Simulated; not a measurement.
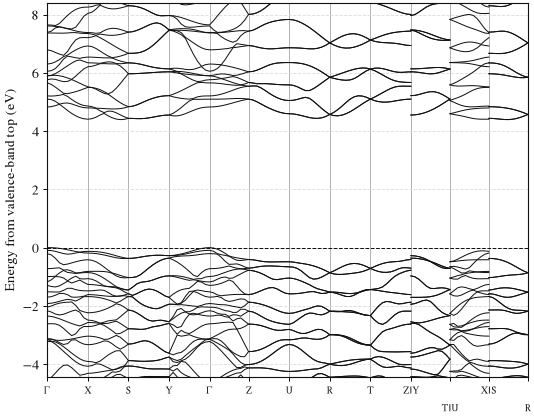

Band structure. Energies are counted from the top of the valence band.

System: HfO₂, space group Pca2_1 (No. 29), 12 atoms in the cell; a = 5.22 Å, b = 5.00 Å, c = 5.03 Å, α = 90.00°, β = 90.00°, γ = 90.00°.

LDA, PseudoDojo standard (LDA files), no spin polarisation, no spin-orbit coupling, 5×6×5 k mesh, 1143 eV cutoff, Fermi-Dirac smearing of 0.05 eV.

> What does the band structure say about the gap?

An insulator. The gap along this path is 4.39 eV and indirect, from the valence-band top at Γ to the conduction-band bottom between X and S; the smallest direct gap is 4.52 eV, between U and X. Points of the k mesh off the path narrow it to 4.31 eV. At X the lowest conduction band lies only 0.01 eV higher.

> How much do the top valence band and the lowest conduction band disperse along the path?

The top valence band spans 0.9 eV and the lowest conduction band 0.7 eV.

> How many bands meet at the valence-band top?

The top valence level at Γ is a single band, not degenerate (spin aside). The next level lies only 0.09 eV lower.

Spin-orbit coupling is left out, which matters for Hf. LDA, GGA and most meta-GGA functionals understate gaps. The cell is at −11 GPa in this functional. The usual form of HfO2 is monoclinic. In reduced coordinates of the cell that was run, X is (0, 0.5, 0), S is (0, 0.5, 0.5), Y is (0, 0, 0.5), Z is (0.5, 0, 0), U is (0.5, 0.5, 0), R is (0.5, 0.5, 0.5) and T is (0.5, 0, 0.5).

Time and hardware: the LDA band structure behind this (12 atoms in its input) took 8.6 min on 2 threads of Arm Neoverse V1, with a peak memory of 2.6 GiB. Command: `dft run input.yaml --threads 2 --pin off --max-ram 5120MiB --backend cpu --events-out ev --progress --plain --runs-dir out`. The host was shared, and the program was a development build.
